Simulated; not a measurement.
**Geometry relaxation, with input and output: Mn₃AgN (part 2 of 2)**

Continued. System: Mn₃AgN (Pm-3m, 5 atoms in the cell). Method: DFT PBE, scalar-relativistic, plane waves, PAW, spin-polarised; cutoff 420 eV, 10×10×10 k-mesh, Gaussian smearing of 0.1 eV, collinear spins. The structure derives from an entry of the Crystallography Open Database.

Geometry of the input (Å; fractional positions):
```
4.0195  0.0000  0.0000
0.0000  4.0195  0.0000
0.0000  0.0000  4.0195
Mn 0.0000  0.5000  0.5000
Mn 0.5000  0.0000  0.5000
Mn 0.5000  0.5000  0.0000
Ag 0.0000  0.0000  0.0000
N  0.5000  0.5000  0.5000
```

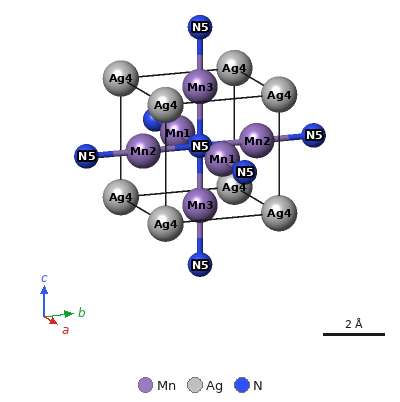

Fig. 1: The geometry at step 1 of the log (ball-and-stick view of the cell of the calculation, seen slightly off an axis; bonded neighbours outside the cell are drawn too; atoms are numbered from 1 in the order of the input).

Output, continued:
```
relax step   2: F+E_penalty+E_count = -19671.35024485 eV  Δ(F+E_penalty+E_count) = -1.003e-2 eV  max|allowed force component| = 7.100e-30 eV/Å  Δτ_max = 0.0000 Å  P = -0.832 GPa  Ω = 64.099 Å³  energy of the carried Pulay correction = +1.092e-3 eV  (9 SCF iters, dr2 threshold 5.00e-7 eV, accepted)
Crystal: 5 atoms, lattice volume = 63.701 Å³
iter 1 solved again at ethr=1.01e-6 eV; its pass at ethr=3.10e-3 eV (dr2=6.94e-4 eV) is discarded
SCF iter   1: F=—  HF=-19671.351542 eV  |F-HF|=—  |Δ(HF+E_count)|=         —  Δρ=1.49e-3 (↑1.49e-3 ↓7.26e-4)  dr2=7.12e-4  dr2_m=6.12e-4  M=9.908 μB ∫|m|=10.500 μB  β_m=0.65  ethr=1.01e-6  ⟨swp⟩=2.0  Hψ=22110  notcnv=0
preconditioner: auto → none  [metal: Δε(μ)=0.025 eV  Ē_g=8.753 eV  σ=0.100 eV  W_gap=0.14  n_scr=6 (ndim 8)  ℏωp=28.3 eV  f_vac=0.000  D(μ)=2.38/eV (n_scr^D=18)]
SCF iter   2: F=—  HF=-19671.351625 eV  |F-HF|=—  |Δ(HF+E_count)|=   8.28e-5  Δρ=6.71e-4 (↑6.71e-4 ↓5.93e-4)  dr2=7.09e-4  dr2_m=6.32e-6  M=9.915 μB ∫|m|=10.509 μB  β_m=0.38  ethr=1.01e-6  ⟨swp⟩=2.0  Hψ=9135  notcnv=0
SCF iter   3: F=—  HF=-19671.351523 eV  |F-HF|=—  |Δ(HF+E_count)|=   1.01e-4  Δρ=3.60e-4 (↑3.13e-4 ↓3.60e-4)  dr2=1.17e-5  dr2_m=6.45e-5  M=9.910 μB ∫|m|=10.503 μB  β_m=0.59  ethr=1.01e-6  ⟨swp⟩=2.5  Hψ=8432  notcnv=0
SCF iter   4: F=—  HF=-19671.351763 eV  |F-HF|=—  |Δ(HF+E_count)|=   2.40e-4  Δρ=1.94e-4 (↑1.94e-4 ↓1.64e-4)  dr2=3.43e-5  dr2_m=1.18e-5  M=9.906 μB ∫|m|=10.499 μB  β_m=0.53  ethr=1.70e-8  ⟨swp⟩=2.1  Hψ=9183  notcnv=0
SCF iter   5: F=—  HF=-19671.351778 eV  |F-HF|=—  |Δ(HF+E_count)|=   1.51e-5  Δρ=7.57e-5 (↑6.08e-5 ↓7.57e-5)  dr2=1.23e-5  dr2_m=2.27e-7  M=9.906 μB ∫|m|=10.499 μB  β_m=0.54  ethr=1.70e-8  ⟨swp⟩=2.0  Hψ=9163  notcnv=0
SCF iter   6: F=—  HF=-19671.351786 eV  |F-HF|=—  |Δ(HF+E_count)|=   7.27e-6  Δρ=3.23e-5 (↑1.68e-5 ↓3.23e-5)  dr2=9.31e-7  dr2_m=1.93e-7  M=9.904 μB ∫|m|=10.497 μB  β_m=0.65  ethr=1.70e-8  ⟨swp⟩=2.0  Hψ=6894  notcnv=0
SCF iter   7: F=—  HF=-19671.351787 eV  |F-HF|=—  |Δ(HF+E_count)|=   1.69e-6  Δρ=1.19e-5 (↑1.19e-5 ↓9.20e-6)  dr2=8.97e-8  dr2_m=3.70e-8  M=9.903 μB ∫|m|=10.496 μB  β_m=0.59  ethr=1.35e-9  ⟨swp⟩=2.1  Hψ=8067  notcnv=0
SCF iter   8: F=-19671.351787 eV  HF=-19671.351788 eV  |F-HF|=2.48e-7  |Δ(HF+E_count)|=   5.61e-8  Δρ=1.10e-5 (↑1.10e-5 ↓8.98e-6)  dr2=2.78e-7  dr2_m=3.22e-9  M=9.903 μB ∫|m|=10.496 μB  ethr=1.30e-10  ⟨swp⟩=5.1  Hψ=27397  notcnv=0
SCF 3 converged in 8 iterations: F = -19671.351787 eV  dr2 = 2.78e-7
relax step   3: F+E_penalty+E_count = -19671.35178726 eV  Δ(F+E_penalty+E_count) = -1.542e-3 eV  max|allowed force component| = 2.545e-29 eV/Å  Δτ_max = 0.0000 Å  P = +0.011 GPa  Ω = 63.701 Å³  energy of the carried Pulay correction = +1.612e-3 eV  (8 SCF iters, dr2 threshold 5.00e-7 eV, accepted)
Initial wavefunctions: pseudopotential atomic-orbital guess (no wavefunctions were taken with the density)
iter 1 solved again at ethr=1.78e-8 eV; its pass at ethr=3.10e-3 eV (dr2=1.23e-5 eV) is discarded
SCF iter   1: F=—  HF=-19671.350295 eV  |F-HF|=—  |Δ(HF+E_count)|=         —  Δρ=6.15e-5 (↑6.15e-5 ↓5.13e-5)  dr2=5.03e-6  dr2_m=4.29e-7  M=9.903 μB ∫|m|=10.495 μB  β_m=0.65  ethr=1.78e-8  ⟨swp⟩=3.0  Hψ=32817  notcnv=0
preconditioner: auto → none  [metal: Δε(μ)=0.021 eV  Ē_g=8.754 eV  σ=0.100 eV  W_gap=0.12  n_scr=6 (ndim 8)  ℏωp=28.3 eV  f_vac=0.000  D(μ)=2.38/eV (n_scr^D=18)]
SCF iter   2: F=—  HF=-19671.350287 eV  |F-HF|=—  |Δ(HF+E_count)|=   7.97e-6  Δρ=6.13e-5 (↑6.13e-5 ↓5.53e-5)  dr2=1.12e-5  dr2_m=1.40e-7  M=9.904 μB ∫|m|=10.496 μB  β_m=0.31  ethr=7.29e-9  ⟨swp⟩=2.0  Hψ=7452  notcnv=0
SCF iter   3: F=—  HF=-19671.350288 eV  |F-HF|=—  |Δ(HF+E_count)|=   3.77e-7  Δρ=2.01e-5 (↑1.79e-5 ↓2.01e-5)  dr2=2.30e-7  dr2_m=3.37e-8  M=9.903 μB ∫|m|=10.496 μB  β_m=0.47  ethr=7.29e-9  ⟨swp⟩=2.0  Hψ=7372  notcnv=0
SCF iter   4: F=—  HF=-19671.350289 eV  |F-HF|=—  |Δ(HF+E_count)|=   1.67e-6  Δρ=1.04e-5 (↑9.09e-6 ↓1.04e-5)  dr2=1.59e-7  dr2_m=4.77e-9  M=9.903 μB ∫|m|=10.496 μB  β_m=0.55  ethr=3.33e-10  ⟨swp⟩=2.0  Hψ=7313  notcnv=0
SCF iter   5: F=—  HF=-19671.350290 eV  |F-HF|=—  |Δ(HF+E_count)|=   7.32e-7  Δρ=3.15e-6 (↑3.15e-6 ↓2.79e-6)  dr2=1.93e-8  dr2_m=1.47e-9  M=9.903 μB ∫|m|=10.496 μB  β_m=0.68  ethr=2.30e-10  ⟨swp⟩=2.0  Hψ=7454  notcnv=0
SCF iter   6: F=—  HF=-19671.350290 eV  |F-HF|=—  |Δ(HF+E_count)|=   6.15e-8  Δρ=3.27e-6 (↑3.27e-6 ↓1.21e-6)  dr2=5.90e-9  dr2_m=1.82e-9  M=9.903 μB ∫|m|=10.496 μB  β_m=0.58  ethr=2.80e-11  ⟨swp⟩=2.0  Hψ=7458  notcnv=0
SCF iter   7: F=—  HF=-19671.350290 eV  |F-HF|=—  |Δ(HF+E_count)|=   1.53e-9  Δρ=4.57e-7 (↑3.12e-7 ↓4.57e-7)  dr2=8.13e-11  dr2_m=6.68e-11  M=9.903 μB ∫|m|=10.496 μB  β_m=0.72  ethr=8.56e-12  ⟨swp⟩=2.1  Hψ=7831  notcnv=0
SCF iter   8: F=—  HF=-19671.350290 eV  |F-HF|=—  |Δ(HF+E_count)|=   1.59e-9  Δρ=1.51e-7 (↑6.63e-8 ↓1.51e-7)  dr2=1.12e-11  dr2_m=4.16e-12  M=9.903 μB ∫|m|=10.496 μB  β_m=0.86  ethr=1.00e-12  ⟨swp⟩=2.0  Hψ=7847  notcnv=0
SCF iter   9: F=—  HF=-19671.350290 eV  |F-HF|=—  |Δ(HF+E_count)|=  4.37e-11  Δρ=6.93e-8 (↑6.70e-8 ↓6.93e-8)  dr2=8.97e-12  dr2_m=1.35e-12  M=9.903 μB ∫|m|=10.496 μB  β_m=0.93  ethr=1.00e-12  ⟨swp⟩=1.0  Hψ=5376  notcnv=0
SCF iter  10: F=-19671.350290 eV  HF=-19671.350290 eV  |F-HF|=1.09e-11  |Δ(HF+E_count)|=  7.28e-12  Δρ=5.76e-8 (↑4.08e-8 ↓5.76e-8)  dr2=8.61e-12  dr2_m=9.42e-14  M=9.903 μB ∫|m|=10.496 μB  ethr=1.00e-12  ⟨swp⟩=3.4  Hψ=19235  notcnv=0
SCF 4 converged in 10 iterations: F = -19671.350290 eV  dr2 = 8.61e-12
  greatest PAW one-centre occupation: 1.002 electrons in one spin orbital (limit 2), on the Mn atom at site 0 (counted from 0), in its partial waves of l = 1
relax step   4: F+E_penalty+E_count = -19671.35029001 eV  Δ(F+E_penalty+E_count) = +1.497e-3 eV  max|allowed force component| = 1.709e-29 eV/Å  Δτ_max = 0.0000 Å  P = -0.013 GPa  Ω = 63.701 Å³  stress off target by 1.28e-2 GPa  SCF on the basis re-selected at this cell (its energy is not comparable with the rows above)  (10 SCF iters)
basis re-selected at this cell: Δ(F+E_penalty+E_count) = +1.497e-3 eV, ΔP = -0.023 GPa vs the last step (what re-selecting the basis moved, of the pressure what is left beyond the Pulay correction that the steps carried, after the strain that the cell walked since its last selection, with what the two solves' SCF thresholds leave and, on support functions, any second-order correction that the steps lacked; it is no measure of the basis error at this ecutwfc). This SCF's stress stands 1.28e-2 GPa from its target on what of the cell is left free (relax.cell.stress_tol is 5.00e-2 GPa) and its largest allowed force component is 1.71e-29 eV/Å (relax.f_tol is 5.00e-3 eV/Å): within both
WARN: an SCF from ferrimagnetic starting moments (-3.31, 3.31, 3.31, 0.00, 0.00 Bohr magnetons, atom by atom) was not made, by what the run has read of turns of its moments that order reads lower: the deck asks for what bars it, or types moments that do (magnetization.spin_polarized, in the input reference, names some of the keys), or the run goes by scf.lower_state_search: light, the default, which as a rule tries one only behind a close that has lost an order of both signs, or on which an open d or half-filled 4f shell of a PAW file has lost a moment that was set nearer to Hund's than to what is left; or, under a Hubbard U, one that names an f shell that the input leaves bare beside given moments, or a larger moment for a shell of low spin that is given one. standard, with a start from the atoms, tries one behind each close (in a relaxation, ahead of its steps or at their end). To set out from that order, type those moments (crystal.atoms[].spin; where shells were raised to Hund's moment, beside crystal.symmetry.detect: false) under scf.lower_state_search: light. The bands of the close that named these starting moments, or of the one ahead of a search that led to it (under cold or Methfessel-Paxton smearing those of the Gaussian ahead of it) read a cost of -333.88 meV for the turn to them, carried on from a small turn (-333.88 by the pairs of d shells alone)
SCF converged after 10 iterations
Magnetization: 9.9033 μB (39.4516 up, 29.5484 down)
Absolute magnetization: 10.4961 μB (∫|ρ↑−ρ↓|, with the PAW one-centre terms)
Spin contamination: 0.2004 ħ² per cell (⟨S²⟩ above its minimum at these occupations)
Per-site moments (μB) at R_I (Å): [(2.8929311487854448, 0.8237135859288991), (2.892931148785444, 0.8237135859288991), (2.8929311487854465, 0.8237135859288991), (0.06931559838596715, 1.164906924731625), (-0.07296310526141715, 0.8237135859288991)]
Free energy (F): -19671.350290 eV
Harris-Foulkes:  -19671.350290 eV  (|F-HF|=1.09e-11)
Internal energy: -19671.338387 eV  (E = F + TS)
E sigma→0 (E₀):  -19671.344338 eV
Entropy (-TS):   -0.011903 eV (-2.381 meV/atom)
Fermi energy:    16.170848 eV
--- Per-component energies (eV) ---
  E_band       = -895.499308
  E_kinetic    = 1566.135236
  E_local      = -7930.488389  (includes V_loc(G=0)·N_el)
  E_nonlocal   = 861.711888
  E_hartree    = 3343.755609
  E_xc         = -584.077808
  E_vxc        = -745.373181  (∫ρ·V_xc dr)
  E_paw        = -7935.407139  (= ΣΔE_a)
  E_vpaw       = -1334.996302  (= ΣTr[D̂ρ^β])
  E_aug_tail   = 0.000388  (compensation charges beyond the density's cutoff)
  E_ewald      = -8992.968171
  E_smearing   = -0.011903  (= −TS)
  E_closure    = 0.000000  (closes the sum)
  Σ components = -19671.350290   (vs F -19671.350290, Δ=0.00e0)
--- Forces (eV/Å), atoms counted from 1 ---
  atom   1  Mn    -0.00000000     0.00000000     0.00000000
  atom   2  Mn     0.00000000    -0.00000000     0.00000000
  atom   3  Mn    -0.00000000     0.00000000     0.00000000
  atom   4  Ag     0.00000000     0.00000000    -0.00000000
  atom   5  N      0.00000000     0.00000000     0.00000000
  max |Σ_I F_I| component: 2.13e-29 eV/Å
--- Stress (GPa, compression-positive) ---
       -0.012808       0.000000       0.000000
        0.000000      -0.012808       0.000000
        0.000000       0.000000      -0.012808
  P = ⅓ Tr σ = -0.0128 GPa (-0.128 kbar)
--- Band table (eV; the first three rows and the last of 112) ---
  k-point 0 ↑: bands = ["-76.2875", "-64.6894", "-64.6590", "-64.6590", "-39.7347", "-39.7347", "-39.7347", "-33.5096", "-33.5096", "-33.5096", "-33.4045", "-33.4045", "-33.4045", "-33.3667", "-33.3667", "-33.3667", "-0.4354", "9.3842", "10.3420", "10.3420", "10.7858", "10.7858", "10.7858", "11.6165", "11.6165", "11.6165", "12.9451", "12.9451", "12.9451", "13.8487", "13.8487", "14.8180", "14.8180", "14.9935", "14.9935", "14.9935", "15.2193", "15.3911", "15.3911", "15.3911", "17.8047", "20.1968", "20.1968", "20.1968", "22.7776", "22.7776", "26.5934", "26.5934"]
  k-point 1 ↑: bands = ["-76.2875", "-64.6888", "-64.6597", "-64.6590", "-39.7348", "-39.7347", "-39.7347", "-33.5078", "-33.5078", "-33.5065", "-33.4050", "-33.4050", "-33.4047", "-33.3703", "-33.3681", "-33.3681", "-0.3954", "9.4317", "10.3756", "10.3775", "10.7408", "10.7408", "10.8074", "11.3691", "11.6326", "11.6326", "12.9191", "12.9964", "12.9964", "13.8119", "13.8682", "14.8068", "14.8876", "14.9172", "14.9172", "14.9894", "15.1799", "15.3912", "15.3976", "15.3976", "17.8843", "19.7232", "20.3437", "20.3437", "22.7945", "23.3256", "26.2772", "26.4543"]
  k-point 2 ↑: bands = ["-76.2875", "-64.6869", "-64.6615", "-64.6590", "-39.7349", "-39.7346", "-39.7346", "-33.5027", "-33.5027", "-33.4975", "-33.4066", "-33.4066", "-33.4050", "-33.3807", "-33.3717", "-33.3717", "-0.2874", "9.4679", "10.4731", "10.4856", "10.6285", "10.6285", "10.8667", "10.9556", "11.6920", "11.6920", "12.8479", "13.0958", "13.0958", "13.6716", "13.9261", "14.7408", "14.7408", "14.7747", "14.8627", "14.9789", "15.0689", "15.3914", "15.4188", "15.4188", "18.0699", "19.0318", "20.7306", "20.7306", "22.8497", "24.3381", "25.5759", "26.0851"]
  k-point 55 ↓: bands = ["-76.1308", "-61.0977", "-61.0977", "-61.0977", "-39.5822", "-39.5822", "-39.5822", "-30.3733", "-30.1280", "-30.1280", "-29.8576", "-29.8576", "-29.8576", "-29.7288", "-29.7288", "-29.7288", "0.9509", "9.0771", "9.0771", "9.0771", "11.4042", "11.4042", "11.4042", "11.6973", "11.6973", "12.9376", "15.6167", "15.6167", "15.6167", "16.7625", "16.7625", "16.7625", "16.9272", "16.9272", "16.9272", "18.0545", "18.0545", "18.7635", "18.7635", "18.7635", "20.1187", "20.1187", "20.1187", "21.6958", "25.0521", "25.5662", "25.5662", "25.5662"]
--- Relaxed structure (3 steps of the walk, 3 accepted, 1 SCFs on fresh bases) ---
  F+E_penalty+E_count = -19671.35029001 eV   max|allowed force component| = 1.709e-29 eV/Å   (the final SCF, on the basis selected at the relaxed cell)
  cell:  # Å, volume = 63.7011 Å³
    - [3.9937628408673898, -1.2789378536946488e-34, -1.2839532962581572e-34]
    - [-1.2789378536946488e-34, 3.9937628408673898, 2.407412430484045e-35]
    - [-9.629649721936178e-35, 8.024708101613482e-36, 3.9937628408673898]
  atoms:
    - { symbol: Mn, position: [-1.437439938586602e-34, 0.5, 0.5] }
    - { symbol: Mn, position: [0.5, -2.555448779718362e-35, 0.5] }
    - { symbol: Mn, position: [0.5, 0.5, -1.9165865847872736e-35] }
    - { symbol: Ag, position: [6.2289064005401225e-34, -5.749759754358008e-35, -5.110897559437088e-35] }
    - { symbol: N, position: [0.5, 0.5, 0.5] }
--- Löwdin populations: 5 sites ---
  site symbol       q [e]    m [muB]
     0     Mn     14.4993     3.3786
     1     Mn     14.4993     3.3786
     2     Mn     14.4993     3.3786
     3     Ag     18.7819     0.0331
     4      N      5.9018    -0.0771
  spilling = 0.011858 (of n_electrons = 69.000000)
```

File populations.tsv:
```
# site	symbol	l	j	q_up	q_dn
# orbitals = lowdin
# n_electrons = 69.000000
# spilling = 0.011858
0	Mn	0_3S	-	0.999351	0.999481
0	Mn	0_4S	-	0.372053	0.367509
0	Mn	1_3P	-	2.998504	2.998170
0	Mn	2_3D	-	4.569039	1.195230
1	Mn	0_3S	-	0.999351	0.999481
1	Mn	0_4S	-	0.372053	0.367509
1	Mn	1_3P	-	2.998504	2.998170
1	Mn	2_3D	-	4.569039	1.195230
2	Mn	0_3S	-	0.999351	0.999481
2	Mn	0_4S	-	0.372053	0.367509
2	Mn	1_3P	-	2.998504	2.998170
2	Mn	2_3D	-	4.569039	1.195230
3	Ag	0_4S	-	0.994814	0.994578
3	Ag	0_5S	-	0.466496	0.579336
3	Ag	1_4P	-	2.998093	2.997762
3	Ag	2_4D	-	4.948125	4.802720
4	N	0_2S	-	0.794668	0.803096
4	N	1_2P	-	2.117719	2.186352
```

Trajectory as extended XYZ (Å, eV, eV/Å), 4 frames, from step=1 to step=4:
```
5
Lattice="4.0195 0.0000 0.0000 0.0000 4.0195 0.0000 0.0000 0.0000 4.0195" Properties=species:S:1:pos:R:3:forces:R:3 step=1 energy=-19671.34021 pressure_GPa=-2.56
Mn    0.0000    2.0097    2.0097    0.0000   0.0000   0.0000
Mn    2.0097    0.0000    2.0097    0.0000   0.0000   0.0000
Mn    2.0097    2.0097    0.0000    0.0000   0.0000   0.0000
Ag    0.0000    0.0000    0.0000    0.0000   0.0000   0.0000
N     2.0097    2.0097    2.0097    0.0000   0.0000   0.0000
5
Lattice="4.0021 0.0000 0.0000 0.0000 4.0021 0.0000 0.0000 0.0000 4.0021" Properties=species:S:1:pos:R:3:forces:R:3 step=2 energy=-19671.35025 pressure_GPa=-0.83
Mn    0.0000    2.0010    2.0010    0.0000   0.0000   0.0000
Mn    2.0010    0.0000    2.0010    0.0000   0.0000   0.0000
Mn    2.0010    2.0010    0.0000    0.0000   0.0000   0.0000
Ag    0.0000    0.0000    0.0000    0.0000   0.0000   0.0000
N     2.0010    2.0010    2.0010    0.0000   0.0000   0.0000
5
Lattice="3.9938 0.0000 0.0000 0.0000 3.9938 0.0000 0.0000 0.0000 3.9938" Properties=species:S:1:pos:R:3:forces:R:3 step=3 energy=-19671.35179 pressure_GPa=0.01
Mn    0.0000    1.9969    1.9969    0.0000   0.0000   0.0000
Mn    1.9969    0.0000    1.9969    0.0000   0.0000   0.0000
Mn    1.9969    1.9969    0.0000    0.0000   0.0000   0.0000
Ag    0.0000    0.0000    0.0000    0.0000   0.0000   0.0000
N     1.9969    1.9969    1.9969    0.0000   0.0000   0.0000
5
Lattice="3.9938 0.0000 0.0000 0.0000 3.9938 0.0000 0.0000 0.0000 3.9938" Properties=species:S:1:pos:R:3:forces:R:3 step=4 energy=-19671.35029 pressure_GPa=-0.01
Mn    0.0000    1.9969    1.9969    0.0000   0.0000   0.0000
Mn    1.9969    0.0000    1.9969    0.0000   0.0000   0.0000
Mn    1.9969    1.9969    0.0000    0.0000   0.0000   0.0000
Ag    0.0000    0.0000    0.0000    0.0000   0.0000   0.0000
N     1.9969    1.9969    1.9969    0.0000   0.0000   0.0000
```

Key numbers:

| quantity | value |
| --- | --- |
| outcome | converged |
| space group (tolerance 0.01 Å) | Pm-3m (221) |
| electrons treated | 69 |
| free energy | −19671.3503 eV |
| Fermi energy | 16.171 eV |
| gap on the k-point mesh | none (metallic) |
| net moment of the cell | 9.90 μB |
| integrated absolute moment | 10.50 μB |
| pressure | −0.01 GPa |
| final volume | 63.70 Å³ |
| largest force (length of the vector) at the end | under 0.001 eV/Å |
| final cell | a = 3.994 Å, b = 3.994 Å, c = 3.994 Å, α = 90.00°, β = 90.00°, γ = 90.00° |
| hardware | 1 thread of Arm Neoverse V2, 24 GiB of memory available, shared host |
| wall time | 99 s |
| peak memory | 0.54 GiB |

Notes:

The electronic state found may not be the lowest one. The program warns: another magnetic order may lie lower.
